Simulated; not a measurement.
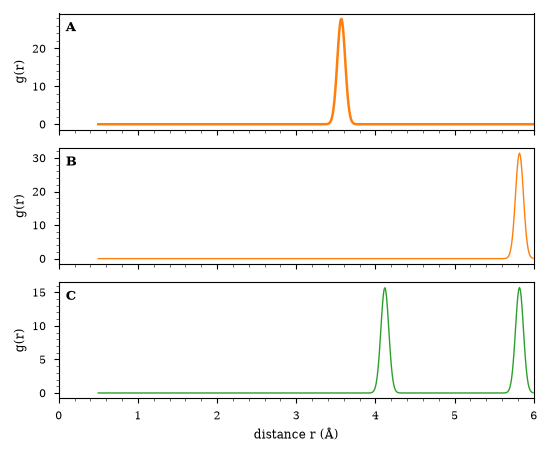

Calculated partial radial distribution functions of Rb2Te, each distance broadened by a Gaussian of σ = 0.05 Å. It is based on the geometry relaxed at a target pressure of 2 GPa with the program, DFT PBE, scalar-relativistic, plane waves, PAW.

```cif
data_structure
_symmetry_space_group_name_H-M 'P 1'
_symmetry_Int_Tables_number 1
_cell_length_a 8.2374
_cell_length_b 8.2374
_cell_length_c 8.2374
_cell_angle_alpha 90.000
_cell_angle_beta 90.000
_cell_angle_gamma 90.000
_cell_volume 558.94
loop_
_atom_site_label
_atom_site_type_symbol
_atom_site_fract_x
_atom_site_fract_y
_atom_site_fract_z
_atom_site_occupancy
Rb1 Rb 0.25000 0.75000 0.75000 1
Rb2 Rb 0.25000 0.25000 0.75000 1
Te1 Te 0.00000 0.00000 0.00000 1
Rb3 Rb 0.25000 0.25000 0.25000 1
Rb4 Rb 0.25000 0.75000 0.25000 1
Te2 Te 0.00000 0.50000 0.50000 1
Rb5 Rb 0.75000 0.75000 0.25000 1
Rb6 Rb 0.75000 0.25000 0.25000 1
Te3 Te 0.50000 0.00000 0.50000 1
Rb7 Rb 0.75000 0.25000 0.75000 1
Rb8 Rb 0.75000 0.75000 0.75000 1
Te4 Te 0.50000 0.50000 0.00000 1
```

Assign each lettered curve to its atom pair.

Answer. panel A is Rb–Te (first distance 3.57 Å); panel B is Te–Te (first distance 5.82 Å); panel C is Rb–Rb (first distance 4.12 Å).

Tabulate the first and second shells, merging distances less than 0.12 Å apart and averaging over sites.

Answer.
| pair | first shell (Å) | neighbours in it | second shell (Å) | neighbours in the second |
| --- | --- | --- | --- | --- |
| Rb–Te | 3.57 | 4 Te per Rb | beyond the range | – |
| Te–Te | 5.82 | 12 Te per Te | beyond the range | – |
| Rb–Rb | 4.12 | 6 Rb per Rb | 5.82 | 12 |

The run behind this (3 atoms in its input) needed 18 s on one thread (processor not recorded). Command: `dft run input.yaml --threads 1 --pin off --max-ram 1331MiB --backend cpu --events-out ev --progress --plain --runs-dir out`. The program was a development build.
